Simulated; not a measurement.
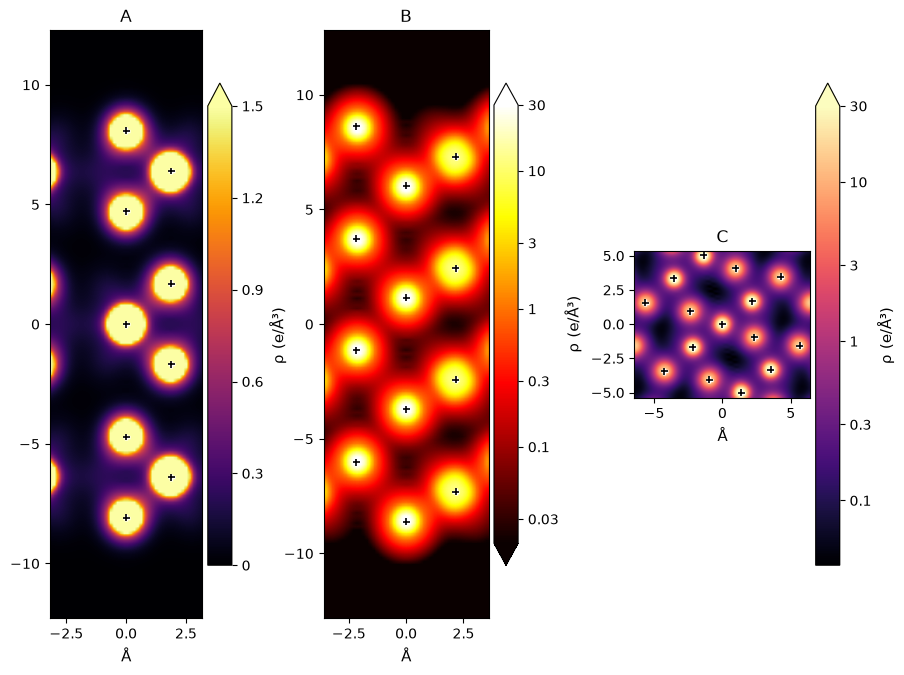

The valence electron density of 3 systems, each on a plane through atoms (crosses mark nuclei in the plane).

The calculation used an electronic-structure code, DFT PBE+D3(BJ), scalar-relativistic, plane waves, PAW.

System 1: PtSe2 (slab), the (110) plane of the calculation cell, a cut from vacuum to vacuum. 

```
CELL_PARAMETERS angstrom
3.75377 0.00000 0.00000
-1.87688 3.25086 0.00000
0.00000 0.00000 60.06134
ATOMIC_POSITIONS crystal
Se 0.66667 0.33333 0.35647
Pt 0.00000 0.00000 0.37830
Se 0.33333 0.66667 0.39959
Se 0.66667 0.33333 0.43805
Pt 0.00000 0.00000 0.45952
Se 0.33333 0.66667 0.48099
Se 0.66667 0.33333 0.51901
Pt 0.00000 0.00000 0.54048
Se 0.33333 0.66667 0.56195
Se 0.66667 0.33333 0.60041
Pt 0.00000 0.00000 0.62170
Se 0.33333 0.66667 0.64353
```

System 2: Ni3Sn4, the (010) plane of the conventional cell. Space group C2/m; computed without spin polarisation.

```xyz
14
Lattice="12.1581 0.0000 -0.0450 0.0000 4.0478 0.0000 -1.3632 0.0000 5.0336" Properties=species:S:1:pos:R:3 pbc="T T T"
Ni    0.0000    0.0000    0.0000
Ni    6.0790    2.0239   -0.0225
Ni    2.1713    0.0000    1.6770
Ni    8.2503    2.0239    1.6545
Ni    2.5446    2.0239    3.3340
Ni    8.6236    0.0000    3.3115
Sn    0.9752    0.0000    4.0737
Sn    7.0542    2.0239    4.0512
Sn    3.7407    2.0239    0.9374
Sn    9.8197    0.0000    0.9149
Sn    4.2712    0.0000    3.4353
Sn   10.3502    2.0239    3.4128
Sn    0.4447    2.0239    1.5758
Sn    6.5238    0.0000    1.5533
```

System 3: WSe2 (slab), the (110) plane of the calculation cell, a cut from vacuum to vacuum. 

```cif
data_structure
_symmetry_space_group_name_H-M 'P 1'
_symmetry_Int_Tables_number 1
_cell_length_a 3.2812
_cell_length_b 3.2812
_cell_length_c 58.3146
_cell_angle_alpha 90.000
_cell_angle_beta 90.000
_cell_angle_gamma 120.000
_cell_volume 543.72
loop_
_atom_site_label
_atom_site_type_symbol
_atom_site_fract_x
_atom_site_fract_y
_atom_site_fract_z
_atom_site_occupancy
Se1 Se 0.33333 0.66667 0.36136 1
W1 W 0.66667 0.33333 0.39026 1
Se2 Se 0.33333 0.66667 0.41915 1
Se3 Se 0.66667 0.33333 0.47113 1
W2 W 0.33333 0.66667 0.50000 1
Se4 Se 0.66667 0.33333 0.52887 1
Se5 Se 0.33333 0.66667 0.58085 1
W3 W 0.66667 0.33333 0.60974 1
Se6 Se 0.33333 0.66667 0.63864 1
```

> Match each panel to its system.

Panel A is system 3, WSe2: the plane holds Se and W. W–Se (2.53 Å): the density is about 0.55 e/Å³ at the midpoint. Panel B is system 1, PtSe2: the plane holds Se and Pt. Pt–Se (2.53 Å): the density is about 0.56 e/Å³ at the midpoint. Panel C is system 2, Ni3Sn4: the plane holds Ni and Sn. Ni–Sn (2.53 Å): the density is about 0.4 e/Å³ at the midpoint.

Run times: 3 timed runs behind this (PBE+D3(BJ) cell relaxation; inputs of 7 to 12 atoms) needed 46 s to 2.1 min of wall time each, on 4 to 8 threads of Intel Xeon Platinum 8259CL (Skylake/Cascade Lake) or Intel Xeon Platinum 8488C (Sapphire Rapids). Launch command of the longest: `dft run input.yaml --threads 4 --pin off --max-ram 10240MiB --backend cpu --events-out ev --progress --plain --runs-dir out`. The hosts were shared, and the program was a development build.
